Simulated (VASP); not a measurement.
```
Zr O
1.0
     0.00000   -2.53500   -2.53500
     0.00000    2.53500   -2.53500
     5.07000    0.00000    0.00000
Zr O
2 4
Cartesian
  2.5350 0.0000 -2.5350
  0.0000 0.0000 0.0000
  1.1675 -1.2675 -1.2675
  3.7025 1.2675 -1.2675
  3.8025 -1.2675 -1.2675
  1.2675 1.2675 -1.2675
```

Space group Imm2; changed on purpose from its base cell (atom 2 (O) moved by (-0.100, +0.000) A along x and z); not relaxed (largest force 1.1 eV/Å); computed pressure about −5 GPa in this cell.

Theory: Kohn-Sham DFT of a periodic cell, LDA, VASP PAW LDA potentials, recommended (VASP 6.6.1).

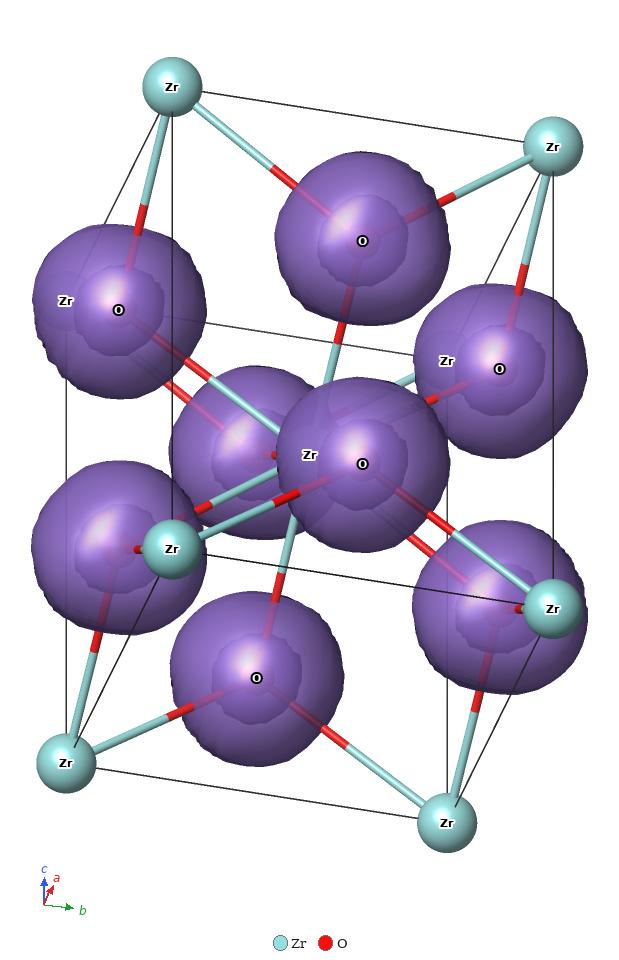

ZrO2. Isosurface of the ELF at 0.75 (purple), seen at an oblique angle. Only the valence region is drawn (cores and ρ < 0.01 e/Å³ removed). Sticks mark near contacts.

In a PAW calculation such maps are meaningful between the atoms, not at the nuclei.

Question: Describe the localisation domains.

Answer: The surface consists of four regions wrapped around O (the valence shell of each), counted in one cell of 6 atoms. Any copies at cell faces, edges or corners count once. Along the contacts the grid gives the following. Zr–O (2.14 Å): the ELF peaks at about 0.85 in the valence shell of O, 0.6 Å from its nucleus, and drops to about 0.20 between the two atoms (no shared electron pair shows on this line). Zr–O (2.20 Å): the ELF peaks at about 0.85 in the valence shell of O, 0.6 Å from its nucleus, and drops to about 0.20 between the two atoms: no shared electron pair shows on this line.

Question: Does the calculation give a band gap?

Answer: It is gapped, with a Kohn–Sham gap of 3.2 eV on the k-point mesh, an upper bound to the gap of this method.

Timing: the LDA single point behind this (3 atoms in its input) took 32 s of wall time on one MPI rank of Intel Xeon 6975P-C (Granite Rapids). The command was `mpirun -np 1 vasp_std > vasp.out`. The host was shared, so the time is rough.
